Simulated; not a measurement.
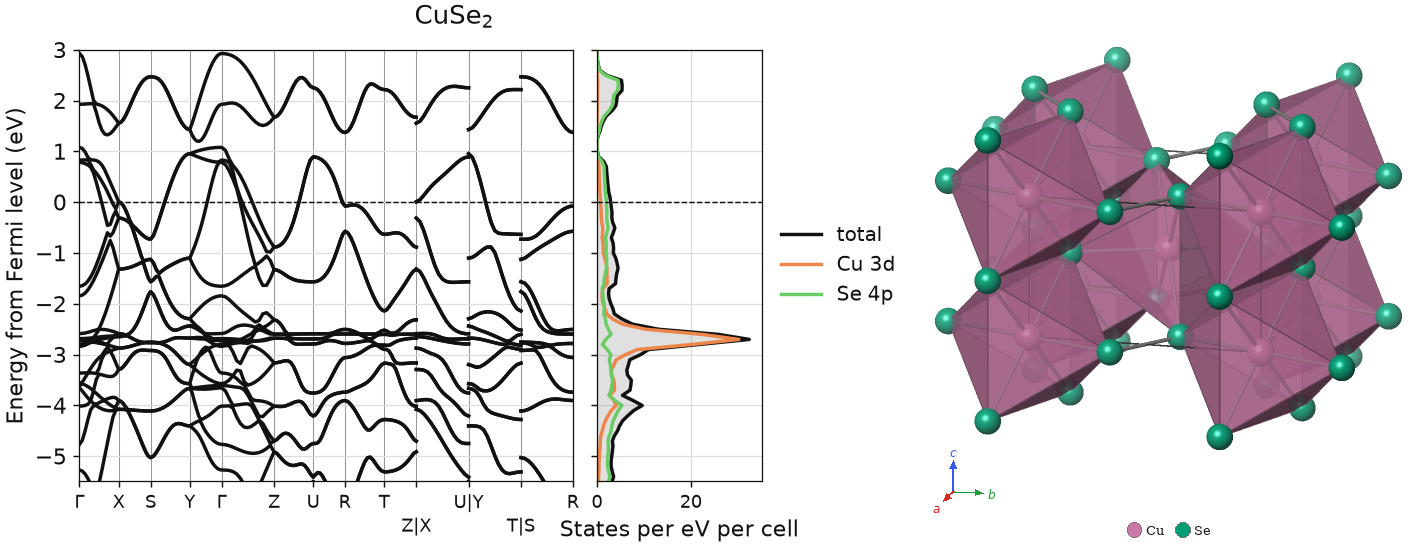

Band structure and density of states, beside the structure. Energies are counted from the Fermi level. The partial curves are projected on Löwdin-orthogonalised atomic shells.

Input of the run:

```
crystal:
  lattice:
    - [5.0378733423, 0.0, 0.0]
    - [0.0, 6.1778516048, 0.0]
    - [0.0, 0.0, 3.7704114356]
  atoms:
    - { symbol: Cu, position: [0.0, 0.0, 0.0] }
    - { symbol: Cu, position: [0.5, 0.5, 0.5] }
    - { symbol: Se, position: [0.185129496, 0.3857097714, 0.0] }
    - { symbol: Se, position: [0.814870504, 0.6142902286, 0.0] }
    - { symbol: Se, position: [0.685129496, 0.1142902286, 0.5] }
    - { symbol: Se, position: [0.314870504, 0.8857097714, 0.5] }
basis:
  ecutwfc: 500
kpoints:
  mp_grid: { grid: [8, 6, 10] }
  band_path:
    path:
      - [[0.0, 0.0, 0.0], [0.5, 0.0, 0.0], [0.5, 0.5, 0.0], [0.0, 0.5, 0.0], [0.0, 0.0, 0.0], [0.0, 0.0, 0.5], [0.5, 0.0, 0.5], [0.5, 0.5, 0.5], [0.0, 0.5, 0.5], [0.0, 0.0, 0.5]]
      - [[0.5, 0.0, 0.0], [0.5, 0.0, 0.5]]
      - [[0.0, 0.5, 0.0], [0.0, 0.5, 0.5]]
      - [[0.5, 0.5, 0.0], [0.5, 0.5, 0.5]]
    npoints: 14
hamiltonian:
  xc: r2scan
scf:
  occupations: { method: gaussian, width: 0.1 }
  n_extra_bands: 15
output:
  forces: true
  stress: true
  eigenvalues: true
  populations: true
  dos: { projected: true, de: 0.02, nscf_kmesh: { grid: [12, 9, 15] } }
  bader: true
  write_density: true
  write_potential: true
  elf: true
  volumetric_format: npy
```

Command:
```bash
dft run input.yaml --threads 1 --pin off --max-ram 2560MiB --backend cpu --events-out ev --progress --plain --runs-dir out
```

Does this material conduct, going by its bands?

Answer. A metal: 3 bands cross the Fermi level along this path.

Where is the tallest peak in the window, and which states make it?

Answer. The tallest peak in the window is at −2.7 eV; by projected weight it is Cu 3d (90 %).

Which levels at R lie nearest to the Fermi level?

Answer. At R the nearest levels lie 0.07 eV below and 1.37 eV above the Fermi level.

Cost: a run of the r2SCAN single point behind this (6 atoms in its input) took 6.6 min (wall time) on one thread of Arm Neoverse V1. The host was shared, so the time is rough. The program was a development build.
